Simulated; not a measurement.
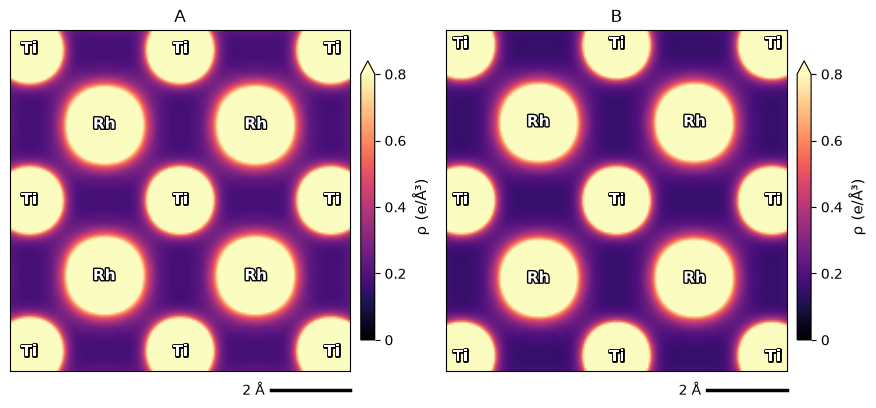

TiRh$_{3}$. The valence charge density (pseudo) of two cells that differ in size, on the (001) plane of each (indices in the axes of the calculation cell), at one length scale and on one colour scale: B has 15.3 Å³ an atom and A 14.0.

Space group Pm-3m; computed without spin polarisation.

Theory: DFT r2SCAN, scalar-relativistic, plane waves, PAW.

The larger cell:

```
CELL_PARAMETERS angstrom
3.94388 0.00000 0.00000
0.00000 3.94388 0.00000
0.00000 0.00000 3.94388
ATOMIC_POSITIONS crystal
Ti 0.00000 0.00000 0.00000
Rh 0.00000 0.50000 0.50000
Rh 0.50000 0.00000 0.50000
Rh 0.50000 0.50000 0.00000
```

The smaller cell: a = 3.822 Å, b = 3.822 Å, c = 3.822 Å, α = 90.00°, β = 90.00°, γ = 90.00°.

**What does the compression do to the bonding and the properties?**

From the larger cell to the smaller, Ti–Rh goes from 2.79 to 2.70 Å, and the density at its midpoint from 0.27 to 0.31 e/Å³; the pressure goes from −19 to −0.3 GPa.

Cost: of two timed runs behind this (r2SCAN single point; inputs of 4 atoms), the shorter took 31 s of wall time and the longer 34 s, on one thread of Arm Neoverse V1. The hosts were shared, so the times are rough. The program was a development build.
